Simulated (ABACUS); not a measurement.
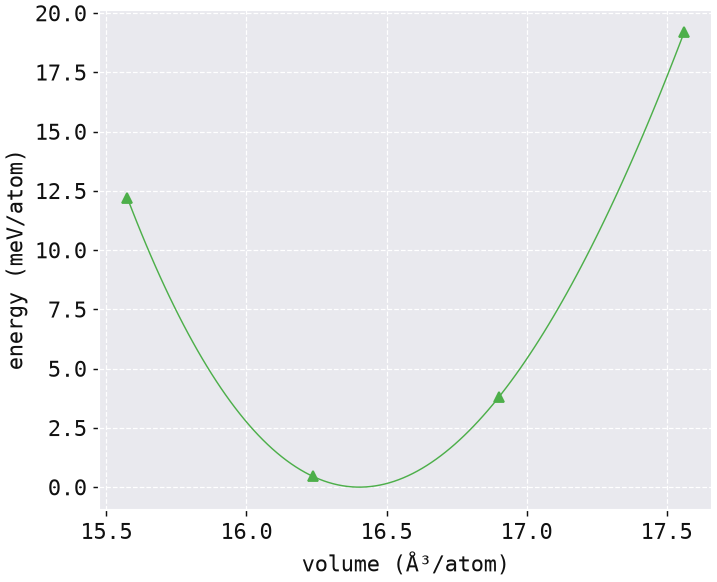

The picture above shows the energy against volume for Al, space group P-1 (No. 2).

Cell as given: a = 2.839 Å, b = 2.840 Å, c = 2.869 Å, α = 60.19°, β = 62.21°, γ = 59.49°; 1 atom.

Method: DFT in plane waves or numerical atomic orbitals with pseudopotentials, no spin polarisation; energies at scaled volumes of the given cell, shape and fractions fixed, counted from the fit's minimum, third-order Birch-Murnaghan fit (ABACUS 3.10.1). Level: PBEsol.

```
         setting                                value
          k mesh                                8×8×8
     occupations                          Fermi–Dirac
  smearing width                              0.05 eV
      potentials  PseudoDojo NC SR 0.4.1 PBE standard
     wave cutoff                              1361 eV
  density cutoff                              5442 eV
program settings                            basis DZP
```

What equilibrium volume and bulk modulus follow from the curve?

A third-order Birch–Murnaghan fit gives V0 = 16.40 Å³/atom, B0 = 85 GPa and B′ = 4.5.

Caveats: coarse k mesh; home made orbitals; shape and atomic fractions are frozen while scaling, which makes layered, chain and framework solids too stiff.

The computed values:

| volume (Å³/atom) | energy (meV/atom) |
| --- | --- |
| 15.57 | 12.21 |
| 16.24 | 0.45 |
| 16.90 | 3.78 |
| 17.56 | 19.18 |

Cost: 5 timed runs behind this (PBEsol equation of state) took 6 to 25 s of wall time each (median 6.2 s), on 4 MPI ranks of Intel Xeon Platinum 8375C (Ice Lake). Launch command: `OMP_NUM_THREADS=1 mpirun -np 4 abacus > log`. The hosts were shared, so the times are rough.
